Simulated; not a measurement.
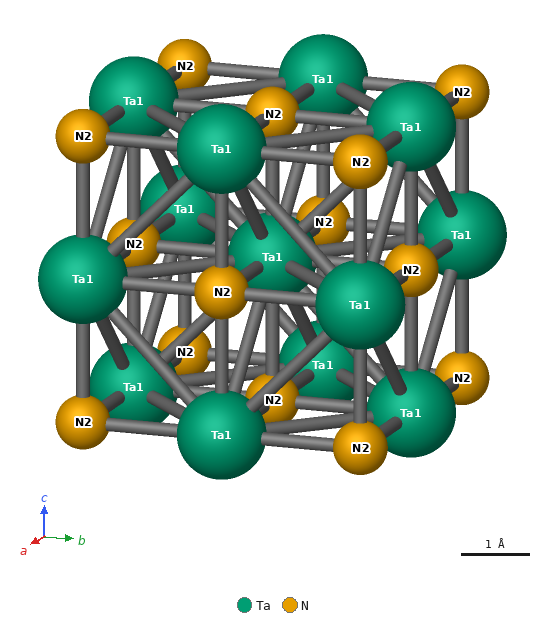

Figure 1. The input geometry of run A (ball-and-stick view of the cell 4 times as large as that of the calculation, set on its symmetry axes, seen slightly off an axis; atoms are numbered from 1 in the order of the input). An atom can appear more than once, as a periodic image. Near neighbours in the periodic cell (some may lie outside the picture): Ta has 6 N at 2.18 Å and 12 Ta at 3.08 Å; N has 6 Ta at 2.18 Å.

**What a change does: single-point calculation on TaN**

System: TaN (Fm-3m, 2 atoms in the cell).
Method of run A: DFT PBEsol+U, scalar-relativistic, plane waves, PAW, Ueff = 7 eV on Ta atom 1 d, spin-polarised.

The structure derives from an entry of the Crystallography Open Database. Text and figures count atoms from 1; the logs count them from 0 in places.

Input, run A:
```yaml
crystal:
  lattice:
    - [0.0, 2.17900131, 2.17900131]
    - [2.17900131, 0.0, 2.17900131]
    - [2.17900131, 2.17900131, 0.0]
  atoms:
    - { symbol: Ta, position: [0.5, 0.5, 0.5], spin: 2.0 }
    - { symbol: "N", position: [0.0, 0.0, 0.0] }
basis:
  ecutwfc: 420
  ecutrho_ratio: 4
kpoints:
  mp_grid: { grid: [7, 7, 7] }
hamiltonian:
  xc: pbesol
  hubbard:
    sites:
      - { site: 0, l: d, u_eff: 7.0, starting_ns: [{ spin: up, occupation_matrix: s0up }, { spin: down, occupation_matrix: s0down }] }
    double_counting: amf
    occupation_matrices:
      s0up:
        matrix:
          - [0.97, 0.0, 0.0, 0.0, 0.0]
          - [0.0, 0.02, 0.0, 0.0, 0.0]
          - [0.0, 0.0, 0.02, 0.0, 0.0]
          - [0.0, 0.0, 0.0, 0.97, 0.0]
          - [0.0, 0.0, 0.0, 0.0, 0.02]
      s0down:
        matrix:
          - [0.02, 0.0, 0.0, 0.0, 0.0]
          - [0.0, 0.02, 0.0, 0.0, 0.0]
          - [0.0, 0.0, 0.02, 0.0, 0.0]
          - [0.0, 0.0, 0.0, 0.02, 0.0]
          - [0.0, 0.0, 0.0, 0.0, 0.02]
    ns_hold: until_converged
scf:
  occupations: { method: gaussian, width: 0.05 }
  lower_state_search: "off"
  max_iter: 150
output:
  forces: true
  stress: true
  eigenvalues: true
  populations: true
  hubbard: { sites: [{ site: 0, l: d }] }
  write_density: true
  write_potential: true
  elf: true
  volumetric_format: npy
magnetization:
  spin_polarized: true
```

Launched with:
```bash
dft run input.yaml --threads 2 --pin off --max-ram 3072MiB --backend cpu --events-out ev --progress --plain --runs-dir out
```

Hardware: 2 threads of Arm Neoverse V2, 24 GiB of memory available, shared host.

Output, shortened to warnings, some set-up lines, iterations and results (run A):
```
WARN: hamiltonian.hubbard: on 1 of 2 specified blocks the occupation matrix of this SCF's result fails the test of the specified filling. At site 0 ↑ (sites count from 0 in the list of atoms of the cell that this SCF solves) the least filled combination of the orbitals specified full has occupation 0.295, and the fullest combination of the orbitals specified empty has occupation 0.420; the …
Basis set: ecut = 420 eV, 411 PW (Γ), exchange–correlation on 48×48×48 points (8 copies of the dense FFT grid, shifted against one another)
Symmetry: 48 space group operations
k-points: 20 of 343
Initial density: superposition of atomic densities (chi_scale 0.1, normalization cell, long waves kept (reshape's long-wave potential 0.00 eV rms))
[...]
SCF iter   1: F=—  HF=-10183.527281 eV  |F-HF|=—  |Δ(HF+E_count)|=         —  Δρ=8.69e-2 (↑8.54e-2 ↓8.69e-2)  dr2=4.16e-1  dr2_m=1.28e0  M=0.014 μB ∫|m|=0.675 μB  β_m=0.30  …
SCF iter   2: F=—  HF=-10183.734908 eV  |F-HF|=—  |Δ(HF+E_count)|=   2.08e-1  Δρ=6.18e-2 (↑5.98e-2 ↓6.18e-2)  dr2=1.11e-1  dr2_m=6.43e-1  M=0.002 μB ∫|m|=0.677 μB  β_m=0.30  …
SCF iter   3: F=—  HF=-10183.879703 eV  |F-HF|=—  |Δ(HF+E_count)|=   1.45e-1  Δρ=4.62e-2 (↑4.54e-2 ↓4.62e-2)  dr2=2.69e-2  dr2_m=3.84e-1  M=-0.151 μB ∫|m|=0.704 μB  β_m=0.30  …
SCF iter   4: F=—  HF=-10183.978157 eV  |F-HF|=—  |Δ(HF+E_count)|=   9.85e-2  Δρ=3.37e-2 (↑3.37e-2 ↓3.35e-2)  dr2=6.74e-4  dr2_m=2.14e-1  M=-0.222 μB ∫|m|=0.729 μB  β_m=0.30  …
SCF iter   5: F=—  HF=-10184.031722 eV  |F-HF|=—  |Δ(HF+E_count)|=   5.36e-2  Δρ=2.39e-2 (↑2.38e-2 ↓2.39e-2)  dr2=7.63e-5  dr2_m=1.08e-1  M=-0.230 μB ∫|m|=0.731 μB  β_m=0.30  …
[... 18 lines ...]
SCF iter  24: F=—  HF=-10187.228709 eV  |F-HF|=—  |Δ(HF+E_count)|=   5.02e-6  Δρ=9.37e-5 (↑9.37e-5 ↓6.80e-5)  dr2=1.12e-6  dr2_m=1.01e-6  M=-0.151 μB ∫|m|=0.152 μB  β_m=0.89  …
SCF iter  25: F=-10187.228710 eV  HF=-10187.228710 eV  |F-HF|=3.76e-9  |Δ(HF+E_count)|=   7.03e-7  Δρ=8.14e-6 (↑8.14e-6 ↓4.11e-6)  dr2=9.57e-9  dr2_m=5.80e-9  M=-0.151 μB …
SCF iter  26: F=-10187.228710 eV  HF=-10187.228710 eV  |F-HF|=3.89e-10  |Δ(HF+E_count)|=   1.18e-8  Δρ=1.23e-6 (↑1.23e-6 ↓5.57e-7)  dr2=1.98e-10  dr2_m=1.17e-10  M=-0.151 μB …
SCF iter  27: F=-10187.228710 eV  HF=-10187.228710 eV  |F-HF|=7.28e-12  |Δ(HF+E_count)|=  6.37e-10  Δρ=1.38e-7 (↑1.38e-7 ↓9.45e-8)  dr2=1.87e-12  dr2_m=2.27e-12  M=-0.151 μB …
SCF 1 converged in 27 iterations: F = -10187.228710 eV  dr2 = 1.87e-12
SCF converged after 27 iterations
Magnetization: -0.1513 μB (8.9243 up, 9.0757 down)
Absolute magnetization: 0.1520 μB (∫|ρ↑−ρ↓|, with the PAW one-centre terms)
Spin contamination: 0.0003 ħ² per cell (⟨S²⟩ above its minimum at these occupations)
Per-site moments (μB) at R_I (Å): [(-0.0675182515540599, 0.898838040375), (-0.01314128871293894, 0.898838040375)]
Free energy (F): -10187.228710 eV
Harris-Foulkes:  -10187.228710 eV  (|F-HF|=7.28e-12)
Internal energy: -10187.227704 eV  (E = F + TS)
E sigma→0 (E₀):  -10187.228207 eV
Entropy (-TS):   -0.001006 eV (-0.503 meV/atom)
Fermi energy:    21.852243 eV
--- Per-component energies (eV) ---
  E_band       = -36.735214
  E_kinetic    = 502.639920
  E_local      = -566.160150  (includes V_loc(G=0)·N_el)
  E_nonlocal   = 63.206994
  E_hartree    = 191.060767
  E_xc         = -278.757255
  E_vxc        = -282.810072  (∫ρ·V_xc dr)
  E_hubbard    = -0.196095  (on-site DFT+U / exact-exchange correction)
  E_vhub       = -0.392190  (the Hubbard potential's part of the band-sum identity)
  E_paw        = -8395.744340  (= ΣΔE_a)
  E_vpaw       = -135.341469  (= ΣTr[D̂ρ^β])
  E_aug_tail   = 0.000235  (compensation charges beyond the density's cutoff)
  E_ewald      = -1703.519524
  E_core_change = 0.241745  (= ΣΔE_core)
  E_smearing   = -0.001006  (= −TS)
  E_closure    = 0.000000  (closes the sum)
  Σ components = -10187.228710   (vs F -10187.228710, Δ=0.00e0)
DFT+U double counting: amf (around mean field; hamiltonian.hubbard.double_counting)
--- Specified on-site occupations, and those of the state reported ---
  electrons in the specified blocks: 2.1000 specified, 3.8335 found
  site 0 (l=d) ↑: largest change of an orbital's occupation 0.6752; electrons 2.0000 specified, 1.8488 found; spectral distance 0.9573
  site 0 (l=d) ↓: largest change of an orbital's occupation 0.4474; electrons 0.1000 specified, 1.9847 found; spectral distance 0.8647
--- Forces (eV/Å), atoms counted from 1 ---
  atom   1  Ta     0.00000000    -0.00000000    -0.00000000
  atom   2  N     -0.00000000     0.00000000     0.00000000
  max |Σ_I F_I| component: 2.08e-29 eV/Å
--- Stress (GPa, compression-positive) ---
        5.814334      -0.000000      -0.000000
        0.000000       5.814334       0.000000
        0.000000      -0.000000       5.814334
  P = ⅓ Tr σ = 5.8143 GPa (58.143 kbar)
Occupation matrices written to [file]
--- Löwdin populations: 2 sites ---
  site symbol       q [e]    m [muB]
     0     Ta     12.2273    -0.1376
     1      N      5.6954    -0.0112
  spilling = 0.004296 (of n_electrons = 18.000000)
--- Occupation matrices: 1 shell (run DFT+U table (all-electron-ortho-atomic); ε = 2.11e-4) ---
  Ta0 d_5D: site group Oh (m-3m)
[...]
```

For run B the input was changed thus:
```diff
-          - [0.97, 0.0, 0.0, 0.0, 0.0]
+          - [0.02, 0.0, 0.0, 0.0, 0.0]
-          - [0.0, 0.0, 0.02, 0.0, 0.0]
-          - [0.0, 0.0, 0.0, 0.97, 0.0]
-          - [0.0, 0.0, 0.0, 0.0, 0.02]
+          - [0.0, 0.0, 0.97, 0.0, 0.0]
+          - [0.0, 0.0, 0.0, 0.02, 0.0]
+          - [0.0, 0.0, 0.0, 0.0, 0.97]
-    ns_hold: until_converged
+    ns_hold: { iters: 10 }
```

What does this change do to the results?

Run B ends 1.5 meV per atom lower: the change has altered the solution reached or how tightly it is converged. The net moment of the cell goes from −0.15 to 0.03 μB. The irreducible k-points go from 20 to 40. On the same kind of shared host run B took about 1.7 times as long.

Output, shortened to warnings, some set-up lines, iterations and results (run B):
```
Warning: crystal.symmetry: narrowed to the stabiliser of the occupation matrices — unitary ops 48 → 16; lowered by the specified shell (site 0, l: d); largest admitted image defect 4.4e-16, smallest excluded 9.5e-1 — at a splitting's scale: the group the occupation matrices' own texture admits
WARN: hamiltonian.hubbard: on 1 of 2 specified blocks the occupation matrix of this SCF's result fails the test of the specified filling. At site 0 ↑ (sites count from 0 in the list of atoms of the cell that this SCF solves) the least filled combination of the orbitals specified full has occupation 0.466, and the fullest combination of the orbitals specified empty has occupation 0.414; the …
Basis set: ecut = 420 eV, 411 PW (Γ), exchange–correlation on 48×48×48 points (8 copies of the dense FFT grid, shifted against one another)
Symmetry: 16 space group operations
k-points: 40 of 343
Initial density: superposition of atomic densities (chi_scale 0.1, normalization cell, long waves kept (reshape's long-wave potential 0.00 eV rms))
[...]
SCF iter   1: F=—  HF=-10185.588925 eV  |F-HF|=—  |Δ(HF+E_count)|=         —  Δρ=8.42e-2 (↑8.42e-2 ↓6.85e-2)  dr2=8.57e-1  dr2_m=8.76e-1  M=1.093 μB ∫|m|=1.140 μB  β_m=0.30  …
SCF iter   2: F=—  HF=-10185.630523 eV  |F-HF|=—  |Δ(HF+E_count)|=   4.16e-2  Δρ=5.76e-2 (↑5.76e-2 ↓5.08e-2)  dr2=2.82e-1  dr2_m=4.59e-1  M=1.055 μB ∫|m|=1.128 μB  β_m=0.30  …
SCF iter   3: F=—  HF=-10185.676871 eV  |F-HF|=—  |Δ(HF+E_count)|=   4.63e-2  Δρ=3.79e-2 (↑3.69e-2 ↓3.79e-2)  dr2=3.13e-2  dr2_m=2.47e-1  M=0.979 μB ∫|m|=1.081 μB  β_m=0.30  …
SCF iter   4: F=—  HF=-10185.726340 eV  |F-HF|=—  |Δ(HF+E_count)|=   4.95e-2  Δρ=2.72e-2 (↑2.72e-2 ↓2.64e-2)  dr2=1.96e-3  dr2_m=1.36e-1  M=0.933 μB ∫|m|=1.064 μB  β_m=0.30  …
SCF iter   5: F=—  HF=-10185.754744 eV  |F-HF|=—  |Δ(HF+E_count)|=   2.84e-2  Δρ=1.96e-2 (↑1.94e-2 ↓1.96e-2)  dr2=5.04e-4  dr2_m=7.17e-2  M=0.919 μB ∫|m|=1.062 μB  β_m=0.30  …
[... 27 lines ...]
SCF iter  33: F=—  HF=-10187.231681 eV  |F-HF|=—  |Δ(HF+E_count)|=   1.24e-5  Δρ=7.49e-5 (↑7.49e-5 ↓1.07e-5)  dr2=6.17e-7  dr2_m=3.09e-7  M=0.032 μB ∫|m|=0.102 μB  β_m=0.89  …
SCF iter  34: F=—  HF=-10187.231685 eV  |F-HF|=—  |Δ(HF+E_count)|=   4.04e-6  Δρ=3.16e-5 (↑3.16e-5 ↓8.26e-6)  dr2=1.04e-7  dr2_m=5.97e-8  M=0.033 μB ∫|m|=0.103 μB  β_m=0.83  …
SCF iter  35: F=-10187.231686 eV  HF=-10187.231686 eV  |F-HF|=8.46e-10  |Δ(HF+E_count)|=   8.14e-7  Δρ=1.61e-6 (↑1.61e-6 ↓5.61e-7)  dr2=3.74e-10  dr2_m=1.25e-10  M=0.033 μB …
SCF iter  36: F=-10187.231686 eV  HF=-10187.231686 eV  |F-HF|=1.64e-11  |Δ(HF+E_count)|=   1.28e-9  Δρ=2.85e-7 (↑1.11e-7 ↓2.85e-7)  dr2=2.56e-11  dr2_m=3.72e-12  M=0.033 μB …
SCF 1 converged in 36 iterations: F = -10187.231686 eV  dr2 = 2.56e-11
SCF converged after 36 iterations
Magnetization: 0.0330 μB (9.0165 up, 8.9835 down)
Absolute magnetization: 0.1057 μB (∫|ρ↑−ρ↓|, with the PAW one-centre terms)
Spin contamination: 0.0610 ħ² per cell (⟨S²⟩ above its minimum at these occupations)
Per-site moments (μB) at R_I (Å): [(0.015254088310994684, 0.898838040375), (0.001975952445525543, 0.898838040375)]
Free energy (F): -10187.231686 eV
Harris-Foulkes:  -10187.231686 eV  (|F-HF|=1.64e-11)
Internal energy: -10187.230778 eV  (E = F + TS)
E sigma→0 (E₀):  -10187.231232 eV
Entropy (-TS):   -0.000908 eV (-0.454 meV/atom)
Fermi energy:    21.804073 eV
--- Per-component energies (eV) ---
  E_band       = -36.736330
  E_kinetic    = 502.651582
  E_local      = -566.176147  (includes V_loc(G=0)·N_el)
  E_nonlocal   = 63.207601
  E_hartree    = 191.069925
  E_xc         = -278.756499
  E_vxc        = -282.808805  (∫ρ·V_xc dr)
  E_hubbard    = -0.204034  (on-site DFT+U / exact-exchange correction)
  E_vhub       = -0.408067  (the Hubbard potential's part of the band-sum identity)
  E_paw        = -8395.745663  (= ΣΔE_a)
  E_vpaw       = -135.342615  (= ΣTr[D̂ρ^β])
  E_aug_tail   = 0.000235  (compensation charges beyond the density's cutoff)
  E_ewald      = -1703.519524
  E_core_change = 0.241745  (= ΣΔE_core)
  E_smearing   = -0.000908  (= −TS)
  E_closure    = 0.000000  (closes the sum)
  Σ components = -10187.231686   (vs F -10187.231686, Δ=0.00e0)
DFT+U double counting: amf (around mean field; hamiltonian.hubbard.double_counting)
--- Specified on-site occupations, and those of the state reported ---
  electrons in the specified blocks: 2.1000 specified, 3.8337 found
  site 0 (l=d) ↑: largest change of an orbital's occupation 0.5037; electrons 2.0000 specified, 1.9322 found; spectral distance 0.9008
  site 0 (l=d) ↓: largest change of an orbital's occupation 0.4544; electrons 0.1000 specified, 1.9015 found; spectral distance 0.8223
--- Forces (eV/Å), atoms counted from 1 ---
  atom   1  Ta     0.00000000     0.00000000    -0.00000000
  atom   2  N     -0.00000000    -0.00000000    -0.00000000
  max |Σ_I F_I| component: 2.68e-29 eV/Å
--- Stress (GPa, compression-positive) ---
        5.663152       0.000000       0.000000
       -0.000000       6.202741       0.000000
        0.000000       0.000000       5.663152
  P = ⅓ Tr σ = 5.8430 GPa (58.430 kbar)
Occupation matrices written to [file]
--- Löwdin populations: 2 sites ---
  site symbol       q [e]    m [muB]
     0     Ta     12.2271     0.0310
     1      N      5.6956     0.0014
  spilling = 0.004293 (of n_electrons = 18.000000)
--- Occupation matrices: 1 shell (run DFT+U table (all-electron-ortho-atomic); ε = 1.90e-4) ---
  Ta0 d_5D: site group Oh (m-3m)
[...]
```

The two runs side by side:

```tsv
quantity	run A	run B
outcome	converged	converged
free energy per atom (eV)	−5093.6144	−5093.6158
energy per atom, smearing taken to zero (eV)	−5093.6141	−5093.6156
gap on the mesh (eV)	0.00	0.00
net moment of the cell (μB)	−0.15	0.03
absolute moment of the cell (μB)	0.15	0.11
pressure (GPa)	5.81	5.84
largest force (eV/Å)	0.000	0.000
irreducible k-points	20	40
plane waves at Γ	411	411
SCF iterations	–	36
wall time (shared host)	2.1 s	3.5 s
```

For both runs: Spin–orbit coupling is left out, which matters for Ta. The cell is under a pressure of 5.8 GPa at this level, so it is not at its volume of zero pressure. For run A: Warnings: the typed occupations were not kept. For run B: Warnings: the typed occupations were not kept; the occupation matrices lower the symmetry.
